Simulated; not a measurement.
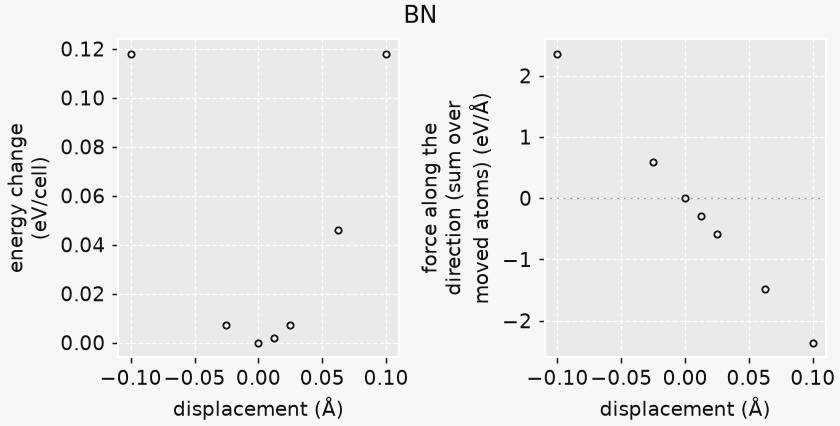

Plotted: energy change and force along the direction (sum over moved atoms) against displacement for BN, space group F-43m (No. 216).

Structure:
```yaml
crystal:
  lattice:
    - [0.00000, 1.81300, 1.81300]
    - [1.81300, 0.00000, 1.81300]
    - [1.81300, 1.81300, 0.00000]
  atoms:
    - { symbol: B, position: [0.00000, 0.00000, 0.00000] }
    - { symbol: N, position: [0.75000, 0.75000, 0.75000] }
```

How it was computed, with an electronic-structure code: all atoms of one element of a crystal moved along a line, all else fixed, by plane-wave density functional theory with PAW datasets, free energies less that of the undisturbed cell; scalar-relativistic. Level: r2SCAN, no spin polarisation.

- wave cutoff: 500 eV
- k mesh: 12×12×12
- occupations: Gaussian
- smearing width: 0.05 eV
- k shift: (0, 0, 0) (mesh steps)
- start: as given
- moved element: B
- direction: (0.7071, −0.7071, 0) (Cartesian unit vector)

The points at displacement −0.075, −0.025, 0.05 and 0.1 follow from computed ones by symmetry.

The points at displacement −0.0750 Å, −0.0500 Å, 0.0375 Å, 0.0500 Å, 0.0750 Å and 0.0875 Å are left out of the plot. What values does the calculation give there?

```csv
displacement (Å),energy change (eV/cell),force along the direction (sum over moved atoms) (eV/Å)
-0.0750,0.0664,1.77
-0.0500,0.0295,1.18
0.0375,0.0166,-0.89
0.0500,0.0295,-1.18
0.0750,0.0664,-1.77
0.0875,0.0904,-2.06
```

Caveats: reference crystal is not relaxed.

Cost: 9 of the runs behind this (r2SCAN single point; inputs of 2 atoms) took 7.2 to 27 s of wall time each (median 19 s), on one thread of AMD EPYC (Zen 3) or Intel Xeon at 2.5 GHz (Skylake/Cascade Lake). Launch command: `dft run input.yaml --threads 1 --pin off --max-ram 2560MiB --backend cpu --events-out ev --progress --plain --runs-dir out`. The hosts were shared, so the times are rough. The program was a development build.
